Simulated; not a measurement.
# Mg₁₂O₁₃: geometry relaxation (part 1 of 5)

Mg₁₂O₁₃ (slab, 25 atoms in the cell), computed with DFT PBE, scalar-relativistic, plane waves, PAW, spin-polarised.

The structure derives from an entry of the Crystallography Open Database. The input holds or restrains some coordinates. It belongs to a series of runs on one base structure; here: end point A relaxed. Figures and captions count atoms from 1; the log counts them from 0 in places.

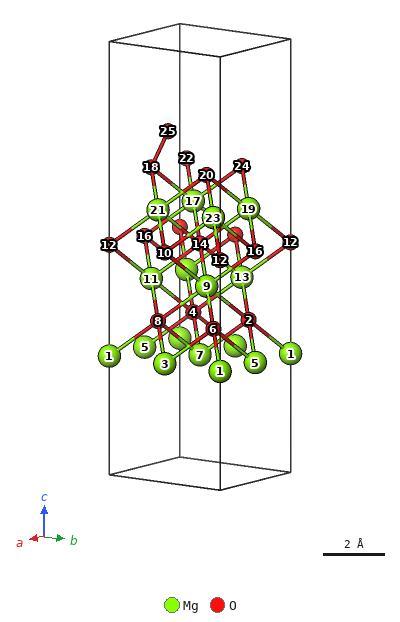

*The structure as given in the input (ball-and-stick view of the cell of the calculation, with the vacuum cut short, seen slightly off an axis; atoms are numbered from 1 in the order of the input). An atom can appear more than once, as a periodic image.*

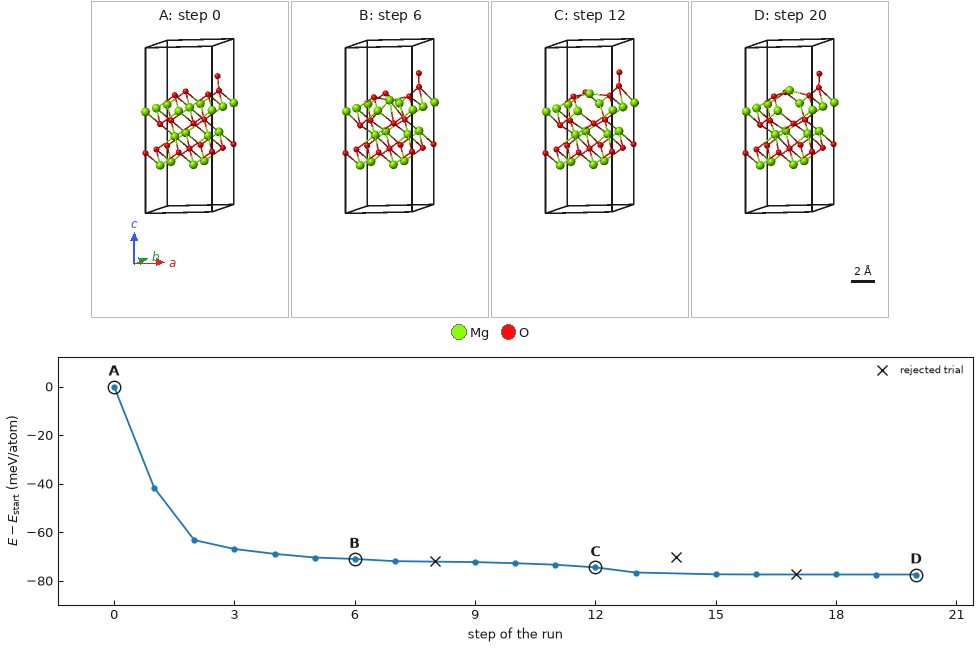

*Frames of the restrained relaxation (ball-and-stick view of the cell of the calculation, with the vacuum cut short (origin shifted), seen slightly off an axis) above the curves, on which the letters mark them (the first geometry is step 0 here and step 1 in the log).*

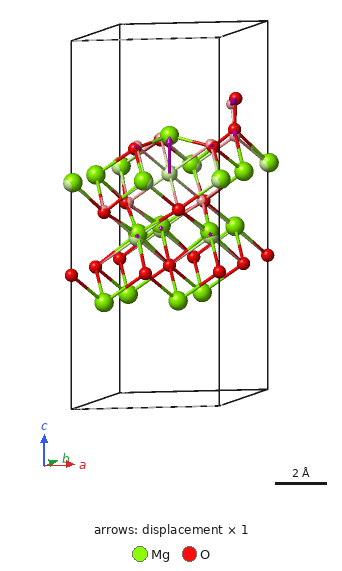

*Start (faint) and end (solid) with the displacements as pink arrows, at true length (ball-and-stick view of the cell of the calculation, with the vacuum cut short (origin shifted), seen slightly off an axis).*

The largest move is that of Mg19, 1.52 Å. Largest moves by element: Mg 1.52 Å, O 0.70 Å. The cell stays as it was. Among the contacts that change: O12–Mg19 2.129 → 3.317 Å, Mg19–O22 2.129 → 1.885 Å, Mg19–O20 2.129 → 1.887 Å, O18–Mg23 2.129 → 2.349 Å. Near contacts open: O12–Mg19 (2.13 → 3.32 Å), O14–Mg19 (2.13 → 3.32 Å), O16–Mg19 (2.13 → 3.32 Å). Among the angles that change: Mg17–O24–Mg19 90.0° → 120.6°, Mg17–O22–Mg19 90.0° → 120.5°, O20–Mg19–O22 90.0° → 116.0°. The energy falls by 77.4 meV per atom in 20 geometry steps. Largest force component left free by the constraints: 2.8 eV/Å at the start, 0.0045 eV/Å at the end. The line search rejected the trial steps at points 8, 14, 17 (counted from 0) and went back. (Atoms are counted from 1 in the order of the input.)

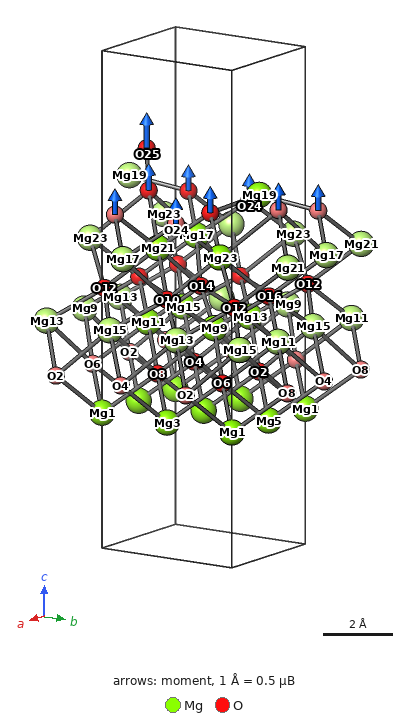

*Magnetic moments of the sites as blue arrows (ball-and-stick view of the cell of the calculation, with the vacuum cut short, seen slightly off an axis; neighbours outside the cell are drawn fainter; atoms are numbered from 1 in the order of the input); small moments hardly show. The run is collinear, so the axis drawn is arbitrary.*

Site moments: O25 (0.53 μB); O18 (0.41 μB); O20, O24 (0.40 μB); O22 (0.39 μB). They are counted near the atoms and needn't add up to the moment of the cell.

The input that produced these results follows, with the program's output.

Input file
```yaml
crystal:
  lattice:
    - [6.021156, 0.0, 0.0]
    - [3.010578, 5.214474, 0.0]
    - [0.0, 0.0, 17.145316]
  atoms:
    - { symbol: Mg, position: [0.0, 0.0, 0.058325] }
    - { symbol: O, position: [0.3333333, 0.8333333, 0.13001] }
    - { symbol: Mg, position: [0.0, 0.5, 0.058325] }
    - { symbol: O, position: [0.3333333, 0.3333333, 0.13001] }
    - { symbol: Mg, position: [0.5, 0.0, 0.058325] }
    - { symbol: O, position: [0.8333333, 0.8333333, 0.13001] }
    - { symbol: Mg, position: [0.5, 0.5, 0.058325] }
    - { symbol: O, position: [0.8333333, 0.3333333, 0.13001] }
    - { symbol: Mg, position: [0.6666667, 0.6666667, 0.2016951] }
    - { symbol: O, position: [0.0, 0.5, 0.2733802] }
    - { symbol: Mg, position: [0.6666667, 0.1666667, 0.2016951] }
    - { symbol: O, position: [0.0, 0.0, 0.2733802] }
    - { symbol: Mg, position: [0.1666667, 0.6666667, 0.2016951] }
    - { symbol: O, position: [0.5, 0.5, 0.2733802] }
    - { symbol: Mg, position: [0.1666667, 0.1666667, 0.2016951] }
    - { symbol: O, position: [0.5, 0.0, 0.2733802] }
    - { symbol: Mg, position: [0.3333333, 0.3333333, 0.3450653] }
    - { symbol: O, position: [0.6666667, 0.1666667, 0.4167503] }
    - { symbol: Mg, position: [0.3333333, 0.8333333, 0.3450653] }
    - { symbol: O, position: [0.6666667, 0.6666667, 0.4167503] }
    - { symbol: Mg, position: [0.8333333, 0.3333333, 0.3450653] }
    - { symbol: O, position: [0.1666667, 0.1666667, 0.4167503] }
    - { symbol: Mg, position: [0.8333333, 0.8333333, 0.3450653] }
    - { symbol: O, position: [0.1666667, 0.6666667, 0.4167503] }
    - { symbol: O, position: [0.6080554, 0.2811596, 0.4879068], spin: 1.0 }
magnetization:
  spin_polarized: true
basis:
  ecutwfc: 420.0
kpoints:
  mp_grid: { grid: [2, 2, 1] }
hamiltonian:
  xc: pbe
scf:
  occupations: { method: gaussian, width: 0.02 }
  lower_state_search: "off"
relax:
  f_tol: 0.03
  max_steps: 60
  adjacent_minimum: "off"
  constraints: [{ sites: [0, 1, 2, 3, 4, 5, 6, 7] }]
```

Command:
```bash
dft run input.yaml --threads 4 --pin off --max-ram 10240MiB --backend cpu --events-out ev --progress --plain --runs-dir out
```

The program's output
```
Engine: dft, x86_64-unknown-linux-gnu
Pseudopotentials: kind: paw
Pseudopotential: Mg, paw, valence charge 10, recommended cutoff 420 eV (normal), Mg.paw
Pseudopotential: O, paw, valence charge 6, recommended cutoff 420 eV (normal), O.paw
Functional definition: PBE
  parameter kappa = 0.804
  parameter beta = 0.06672455060314922
  exchange = pbe_x(kappa = kappa, mu = beta*pi^2/3)
  correlation = pbe_c(beta = beta)
Crystal: 25 atoms, lattice volume = 538.314 Å³
Basis set: ecut = 420 eV, 10467 PW (Γ), exchange–correlation on 90×90×240 points (8 copies of the dense FFT grid, shifted against one another)
Bands: 125, of which v1, the nominal top of the filled ones, is band 99 counted from 1 (98 counted from 0)
Symmetry: 1 space group operations
Space group: P1 (ITA 1), of the structure as read, at distance tolerance 8.1e-5 Å
Magnetic group: BNS 1.1 (UNI 1), of the structure as read, at distance tolerance 8.1e-5 Å
k-points: 4
Non-local potential: Mg, projectors of the file, l = 0: 3, l = 1: 2, l = 2: 1
Non-local potential: O, projectors of the file, l = 0: 2, l = 1: 2, l = 2: 1
PAW form: soft (Blöchl's): semilocal exchange-correlation on the pseudo side does not see the compensation charge
PAW one-centre angular grid: Mg, 110 points (default); XC on 64 Gauss nodes
PAW one-centre angular grid: O, 110 points (default); XC on 64 Gauss nodes
Initial density: superposition of atomic densities (neutral atoms: chi_scale 0, normalization atom)
Starting moments: Σ|m| = 1 μB on 1 of 25 sites
Initial wavefunctions: pseudopotential atomic-orbital guess
Functional: x = pbe(κ = 0.804, μ = 0.2195149727645171), c = pbe(β = 0.06672455060314922)
SCF iter   1: F=—  HF=-30502.955942 eV  |F-HF|=—  |Δ(HF+E_count)|=         —  Δρ=6.31e-2 (↑5.83e-2 ↓6.31e-2)  dr2=2.27e2  dr2_m=6.88e-1  M=0.029 μB ∫|m|=0.186 μB  β_m=0.30  ethr=3.10e-3  ⟨swp⟩=8.5  Hψ=4868  notcnv=0  defer=89
preconditioner: auto → Resta (q_TF=auto, 2.309 Å⁻¹)  ε∞=2.1  [insulator: Δε(μ)=0.041 eV  Ē_g=15.332 eV  σ=0.020 eV  W_gap=0.85  n_scr=108 (ndim 8)  ℏωp=16.0 eV  f_vac=0.448  D(μ)=7.57/eV (n_scr^D=38)  ε∞_Penn≈2.1  vacuum switching on, ρ_ref=1.7e-2 e/Å³]
spin=Collinear: Resta preconditioning applied to the charge; magnetization (m = ρ↑ − ρ↓) channel mixes plain (no charge-response kernel on spin).
SCF iter   2: F=—  HF=-30525.815687 eV  |F-HF|=—  |Δ(HF+E_count)|=    2.29e1  Δρ=9.74e-2 (↑9.74e-2 ↓9.08e-2)  dr2=1.79e3  dr2_m=3.23e-1  M=0.028 μB ∫|m|=0.309 μB  β_m=0.30  ethr=3.10e-3  ⟨swp⟩=6.5  Hψ=2457  notcnv=0  defer=146
SCF iter   3: F=—  HF=-30486.476810 eV  |F-HF|=—  |Δ(HF+E_count)|=    3.93e1  Δρ=3.77e-2 (↑3.29e-2 ↓3.77e-2)  dr2=1.71e2  dr2_m=2.30e-1  M=0.000 μB ∫|m|=0.155 μB  β_m=0.30  ethr=3.10e-3  ⟨swp⟩=3.0  Hψ=1669  notcnv=0  defer=164
SCF iter   4: F=—  HF=-30478.539372 eV  |F-HF|=—  |Δ(HF+E_count)|=    7.94e0  Δρ=3.53e-2 (↑3.23e-2 ↓3.53e-2)  dr2=4.43e1  dr2_m=3.77e-2  M=0.500 μB ∫|m|=0.578 μB  β_m=1.00  ethr=3.10e-3  ⟨swp⟩=2.2  Hψ=1418  notcnv=0  defer=166
SCF iter   5: F=—  HF=-30474.832455 eV  |F-HF|=—  |Δ(HF+E_count)|=    3.71e0  Δρ=2.31e-2 (↑2.15e-2 ↓2.31e-2)  dr2=3.54e1  dr2_m=1.02e0  M=1.878 μB ∫|m|=2.081 μB  β_m=1.00  ethr=3.10e-3  ⟨swp⟩=3.1  Hψ=1537  notcnv=0  defer=148
SCF iter   6: F=—  HF=-30485.811173 eV  |F-HF|=—  |Δ(HF+E_count)|=    1.10e1  Δρ=7.35e-2 (↑4.72e-2 ↓7.35e-2)  dr2=2.98e2  dr2_m=2.03e0  M=1.530 μB ∫|m|=1.708 μB  β_m=0.30  ethr=3.10e-3  ⟨swp⟩=3.1  Hψ=1807  notcnv=0  defer=149
SCF iter   7: F=—  HF=-30476.754961 eV  |F-HF|=—  |Δ(HF+E_count)|=    9.06e0  Δρ=4.16e-2 (↑2.11e-2 ↓4.16e-2)  dr2=2.82e1  dr2_m=9.42e-1  M=1.000 μB ∫|m|=1.154 μB  β_m=0.30  ethr=3.10e-3  ⟨swp⟩=2.5  Hψ=1571  notcnv=0  defer=138
SCF iter   8: F=—  HF=-30475.028950 eV  |F-HF|=—  |Δ(HF+E_count)|=    1.73e0  Δρ=2.76e-2 (↑1.60e-2 ↓2.76e-2)  dr2=1.41e1  dr2_m=3.13e-1  M=1.000 μB ∫|m|=1.121 μB  β_m=0.30  ethr=3.10e-3  ⟨swp⟩=2.0  Hψ=1265  notcnv=0  defer=136
SCF iter   9: F=—  HF=-30475.015082 eV  |F-HF|=—  |Δ(HF+E_count)|=   1.39e-2  Δρ=2.15e-2 (↑1.58e-2 ↓2.15e-2)  dr2=1.51e1  dr2_m=3.41e-1  M=1.764 μB ∫|m|=2.037 μB  β_m=1.00  ethr=3.10e-3  ⟨swp⟩=2.0  Hψ=1402  notcnv=0  defer=141
SCF iter  10: F=—  HF=-30475.268272 eV  |F-HF|=—  |Δ(HF+E_count)|=   2.53e-1  Δρ=3.05e-2 (↑1.78e-2 ↓3.05e-2)  dr2=3.81e1  dr2_m=1.04e0  M=0.751 μB ∫|m|=3.308 μB  β_m=1.00  ethr=3.10e-3  ⟨swp⟩=2.0  Hψ=1268  notcnv=0  defer=138
SCF iter  11: F=—  HF=-30474.393240 eV  |F-HF|=—  |Δ(HF+E_count)|=   8.75e-1  Δρ=1.22e-2 (↑1.22e-2 ↓1.09e-2)  dr2=2.36e0  dr2_m=3.33e-1  M=2.859 μB ∫|m|=3.000 μB  β_m=1.00  ethr=3.10e-3  ⟨swp⟩=2.2  Hψ=1087  notcnv=0  defer=137
SCF iter  12: F=—  HF=-30474.563526 eV  |F-HF|=—  |Δ(HF+E_count)|=   1.70e-1  Δρ=1.02e-2 (↑1.02e-2 ↓6.76e-3)  dr2=1.17e0  dr2_m=2.17e-1  M=3.500 μB ∫|m|=3.586 μB  β_m=0.30  ethr=1.19e-3  ⟨swp⟩=2.0  Hψ=1214  notcnv=0  defer=152
Mixer restart at iter 12: flushing history
spin-set hold released at iteration 12 (site moments contracting): the magnetisation degrees of freedom join the quasi-Newton model from the next iteration; the mixer history was flushed
SCF iter  13: F=—  HF=-30474.883957 eV  |F-HF|=—  |Δ(HF+E_count)|=   3.20e-1  Δρ=3.08e-2 (↑1.50e-2 ↓3.08e-2)  dr2=1.05e1  dr2_m=1.28e0  M=1.508 μB ∫|m|=1.687 μB  β_m=0.12  ethr=5.90e-4  ⟨swp⟩=2.9  Hψ=1380  notcnv=0  defer=153  recentre
SCF iter  14: F=—  HF=-30474.573670 eV  |F-HF|=—  |Δ(HF+E_count)|=   3.10e-1  Δρ=9.06e-3 (↑9.06e-3 ↓6.09e-3)  dr2=8.43e-1  dr2_m=1.86e-1  M=3.500 μB ∫|m|=3.583 μB  β_m=0.03  ethr=5.90e-4  ⟨swp⟩=2.9  Hψ=1495  notcnv=0  defer=143
SCF iter  15: F=—  HF=-30474.550735 eV  |F-HF|=—  |Δ(HF+E_count)|=   2.29e-2  Δρ=7.85e-3 (↑7.85e-3 ↓5.57e-3)  dr2=3.46e-1  dr2_m=1.89e-1  M=3.500 μB ∫|m|=3.584 μB  β_m=0.03  ethr=4.26e-4  ⟨swp⟩=1.9  Hψ=930  notcnv=0  defer=143
SCF iter  16: F=—  HF=-30474.579959 eV  |F-HF|=—  |Δ(HF+E_count)|=   2.92e-2  Δρ=6.45e-3 (↑6.45e-3 ↓5.76e-3)  dr2=8.35e-2  dr2_m=1.74e-1  M=3.500 μB ∫|m|=3.586 μB  β_m=0.15  ethr=1.75e-4  ⟨swp⟩=1.9  Hψ=1153  notcnv=0  defer=150
SCF iter  17: F=—  HF=-30474.695230 eV  |F-HF|=—  |Δ(HF+E_count)|=   1.15e-1  Δρ=4.83e-3 (↑4.83e-3 ↓4.10e-3)  dr2=2.21e-1  dr2_m=6.54e-2  M=3.500 μB ∫|m|=3.606 μB  β_m=0.26  ethr=4.22e-5  ⟨swp⟩=4.2  Hψ=1443  notcnv=0  defer=157
SCF iter  18: F=—  HF=-30474.704891 eV  |F-HF|=—  |Δ(HF+E_count)|=   9.66e-3  Δρ=4.91e-3 (↑4.91e-3 ↓4.15e-3)  dr2=2.78e-1  dr2_m=5.97e-2  M=3.500 μB ∫|m|=3.603 μB  β_m=0.36  ethr=4.22e-5  ⟨swp⟩=2.1  Hψ=1206  notcnv=0  defer=157
SCF iter  19: F=—  HF=-30474.715719 eV  |F-HF|=—  |Δ(HF+E_count)|=   1.08e-2  Δρ=4.87e-3 (↑4.87e-3 ↓4.80e-3)  dr2=3.49e-1  dr2_m=6.31e-2  M=3.500 μB ∫|m|=3.605 μB  β_m=0.35  ethr=4.22e-5  ⟨swp⟩=2.1  Hψ=1068  notcnv=0  defer=157
SCF iter  20: F=—  HF=-30474.721201 eV  |F-HF|=—  |Δ(HF+E_count)|=   5.48e-3  Δρ=4.79e-3 (↑4.65e-3 ↓4.79e-3)  dr2=3.38e-1  dr2_m=5.90e-2  M=3.500 μB ∫|m|=3.606 μB  β_m=0.23  ethr=4.22e-5  ⟨swp⟩=1.9  Hψ=909  notcnv=0  defer=157
SCF iter  21: F=—  HF=-30474.699209 eV  |F-HF|=—  |Δ(HF+E_count)|=   2.20e-2  Δρ=3.30e-3 (↑3.30e-3 ↓3.06e-3)  dr2=5.19e-2  dr2_m=3.75e-2  M=3.500 μB ∫|m|=3.610 μB  β_m=0.36  ethr=4.22e-5  ⟨swp⟩=2.9  Hψ=1233  notcnv=0  defer=157
SCF iter  22: F=—  HF=-30474.710367 eV  |F-HF|=—  |Δ(HF+E_count)|=   1.12e-2  Δρ=2.35e-3 (↑1.97e-3 ↓2.35e-3)  dr2=4.64e-2  dr2_m=1.49e-2  M=3.500 μB ∫|m|=3.625 μB  β_m=0.51  ethr=2.62e-5  ⟨swp⟩=2.5  Hψ=1531  notcnv=0  defer=157
SCF iter  23: F=—  HF=-30474.713065 eV  |F-HF|=—  |Δ(HF+E_count)|=   2.70e-3  Δρ=1.25e-3 (↑3.70e-4 ↓1.25e-3)  dr2=1.49e-2  dr2_m=1.74e-3  M=3.500 μB ∫|m|=3.646 μB  β_m=0.42  ethr=2.34e-5  ⟨swp⟩=2.4  Hψ=1298  notcnv=0  defer=157
SCF iter  24: F=—  HF=-30474.712509 eV  |F-HF|=—  |Δ(HF+E_count)|=   5.55e-4  Δρ=8.12e-4 (↑2.85e-4 ↓8.12e-4)  dr2=6.63e-3  dr2_m=6.56e-4  M=3.500 μB ∫|m|=3.647 μB  β_m=0.33  ethr=7.55e-6  ⟨swp⟩=2.0  Hψ=1223  notcnv=0  defer=157
SCF iter  25: F=—  HF=-30474.712041 eV  |F-HF|=—  |Δ(HF+E_count)|=   4.69e-4  Δρ=3.09e-4 (↑1.52e-4 ↓3.09e-4)  dr2=7.15e-4  dr2_m=1.57e-4  M=3.500 μB ∫|m|=3.648 μB  β_m=0.57  ethr=3.35e-6  ⟨swp⟩=1.8  Hψ=1155  notcnv=0  defer=157
SCF iter  26: F=—  HF=-30474.712045 eV  |F-HF|=—  |Δ(HF+E_count)|=   4.23e-6  Δρ=1.39e-4 (↑7.62e-5 ↓1.39e-4)  dr2=2.29e-4  dr2_m=1.79e-5  M=3.500 μB ∫|m|=3.648 μB  β_m=0.47  ethr=3.61e-7  ⟨swp⟩=2.0  Hψ=1179  notcnv=0  defer=157
SCF iter  27: F=—  HF=-30474.712029 eV  |F-HF|=—  |Δ(HF+E_count)|=   1.55e-5  Δρ=7.44e-5 (↑1.99e-5 ↓7.44e-5)  dr2=4.98e-5  dr2_m=6.39e-6  M=3.500 μB ∫|m|=3.649 μB  β_m=0.41  ethr=1.16e-7  ⟨swp⟩=2.0  Hψ=1166  notcnv=0  defer=157
SCF iter  28: F=-30474.712022 eV  HF=-30474.712028 eV  |F-HF|=5.75e-6  |Δ(HF+E_count)|=   1.67e-6  Δρ=3.01e-5 (↑1.07e-5 ↓3.01e-5)  dr2=7.75e-6  dr2_m=1.41e-6  M=3.500 μB ∫|m|=3.649 μB  ethr=1.14e-8  ⟨swp⟩=2.5  Hψ=2670  notcnv=0
SCF 1 converged in 28 iterations: F = -30474.712022 eV  dr2 = 7.75e-6
  greatest PAW one-centre occupation: 1.000 electrons in one spin orbital (limit 2), on the Mg atom at site 10 (counted from 0), in its partial waves of l = 0
[...]
relax step   1: F+E_penalty+E_count = -30474.71202192 eV  Δ(F+E_penalty+E_count) = +0.000e0 eV  max|allowed force component| = 2.830e0 eV/Å  Δτ_max = 0.0000 Å  (28 SCF iters, dr2 threshold 2.25e-5 eV, accepted)
Initial density: handed on by an earlier stage of this run
Starting moments: Σ|m| = 1 μB on 1 of 25 sites; this step starts from the density that it was given
Initial wavefunctions: those handed on with the density
preconditioner: auto → Resta (q_TF=auto, 2.309 Å⁻¹)  ε∞=2.6  [insulator: Δε(μ)=0.201 eV  Ē_g=12.714 eV  σ=0.020 eV  W_gap=1.00  n_scr=108 (ndim 8)  ℏωp=16.0 eV  f_vac=0.453  D(μ)=0.00/eV (n_scr^D=0)  ε∞_Penn≈2.6  vacuum switching on, ρ_ref=1.2e-2 e/Å³]
spin=Collinear: Resta preconditioning applied to the charge; magnetization (m = ρ↑ − ρ↓) channel mixes plain (no charge-response kernel on spin).
  greatest PAW one-centre occupation: 1.000 electrons in one spin orbital (limit 2), on the Mg atom at site 18 (counted from 0), in its partial waves of l = 0
relax step   2: F+E_penalty+E_count = -30475.75447980 eV  Δ(F+E_penalty+E_count) = -1.042e0 eV  max|allowed force component| = 1.949e0 eV/Å  Δτ_max = 0.0706 Å  (9 SCF iters, dr2 threshold 1.00e-4 eV, accepted)
preconditioner: auto → Resta (q_TF=auto, 2.309 Å⁻¹)  ε∞=2.5  [insulator: Δε(μ)=0.277 eV  Ē_g=12.979 eV  σ=0.020 eV  W_gap=0.52  n_scr=108 (ndim 8)  ℏωp=16.0 eV  f_vac=0.451  D(μ)=17.10/eV (n_scr^D=120)  ε∞_Penn≈2.5  vacuum switching on, ρ_ref=1.2e-2 e/Å³]
spin=Collinear: Resta preconditioning applied to the charge; magnetization (m = ρ↑ − ρ↓) channel mixes plain (no charge-response kernel on spin).
  greatest PAW one-centre occupation: 1.000 electrons in one spin orbital (limit 2), on the Mg atom at site 16 (counted from 0), in its partial waves of l = 0
relax step   3: F+E_penalty+E_count = -30476.29281142 eV  Δ(F+E_penalty+E_count) = -5.383e-1 eV  max|allowed force component| = 6.393e-1 eV/Å  Δτ_max = 0.1019 Å  (14 SCF iters, dr2 threshold 1.00e-4 eV, accepted)
preconditioner: auto → Resta (q_TF=auto, 2.309 Å⁻¹)  ε∞=2.5  [insulator: Δε(μ)=0.224 eV  Ē_g=12.861 eV  σ=0.020 eV  W_gap=0.61  n_scr=108 (ndim 8)  ℏωp=16.0 eV  f_vac=0.447  D(μ)=23.52/eV (n_scr^D=200)  ε∞_Penn≈2.5  vacuum switching on, ρ_ref=1.2e-2 e/Å³]
spin=Collinear: Resta preconditioning applied to the charge; magnetization (m = ρ↑ − ρ↓) channel mixes plain (no charge-response kernel on spin).
```

The PBE relaxation behind this (25 atoms in its input) took 3.6 min of wall time on 4 threads of Intel Xeon Platinum 8581C (Emerald Rapids), with a peak memory of 2.2 GiB. The host was shared with other jobs. The program was a development build.
